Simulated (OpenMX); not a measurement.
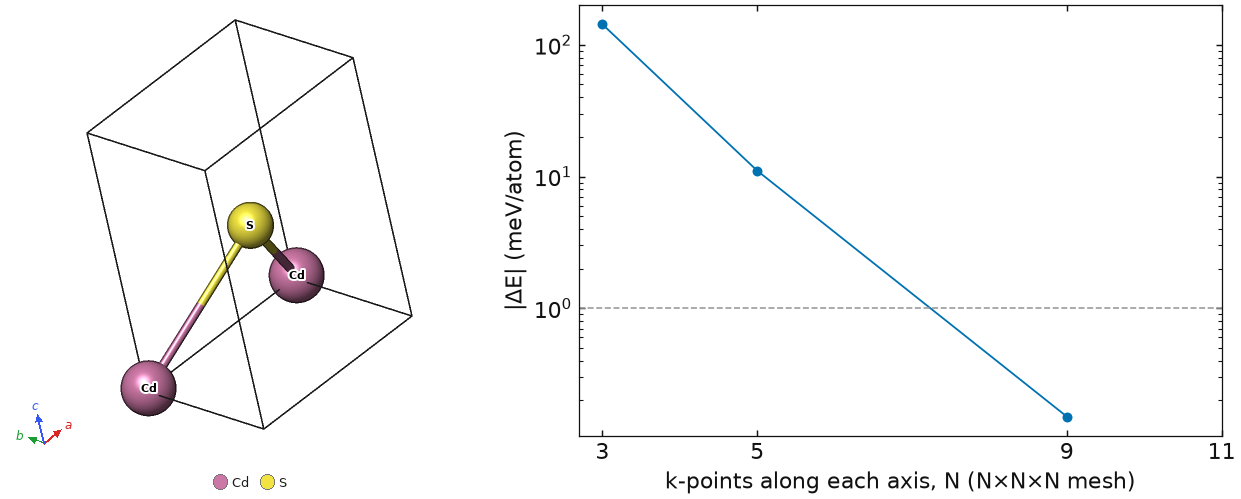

Beside the plot: the structure.

Convergence test: the k-point mesh is varied and all else is held.
CdS (P1, 2 atoms in the cell); OpenMX, Kohn-Sham DFT of a periodic cell, PBE, OpenMX 2013 PBE set; Fermi–Dirac smearing of 0.05 eV.
ΔE is the free energy less its value at the densest setting, 11×11×11.
Dashed lines or grey bands mark the tolerance: 1 meV/atom.
The atoms sit off their equilibrium sites.

> What is enough for the free energy to 1 meV/atom?

The free energy is within 1 meV/atom of the densest setting's value from 9×9×9 on. It is off by 140 meV/atom at 3×3×3 and 11 meV/atom at 5×5×5 (always above it). The system has a gap, so the error falls steeply with the mesh.

Cost: 4 timed runs behind this (PBE single point; inputs of 2 atoms) took 43 s to 2.1 min of wall time each, on one thread of Arm Neoverse V1 or Intel Xeon Platinum 8375C (Ice Lake). The hosts were shared with other jobs, which can slow a run.
